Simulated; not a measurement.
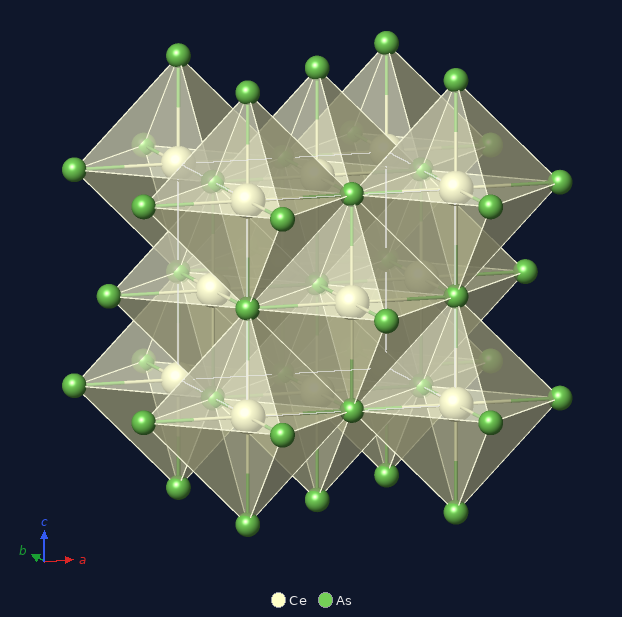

A polyhedral rendering, viewed slightly off an axis. Atoms at the boundary of the conventional unit cell (the box) are drawn once for each face, edge or corner they touch. Some neighbours outside the box are added. Cell: a = 6.046 Å, b = 6.046 Å, c = 6.046 Å, α = 90.00°, β = 90.00°, γ = 90.00°.

What is this?

The solid is CeAs. It belongs to space group Fm-3m (No. 225) and has a face-centred cubic lattice. The arrangement is known as rock salt (NaCl type). With Z = 4, the cell contains 4 Ce, 4 As. The polyhedra are CeAs6 octahedra; they share corners and edges. Around each Ce lie six As in an octahedral arrangement at about 3.0 Å. Each As atom has six Ce in an octahedral arrangement at about 3.0 Å around it. The bonds build a three-dimensional framework.

This is a structure as deposited in the Crystallography Open Database, scaled to 99.3 % of the listed volume, not relaxed. It went into a calculation with the program.

The run behind this (4 atoms in its input) needed 7.6 min of wall time on one thread (processor not recorded). The program was a development build.
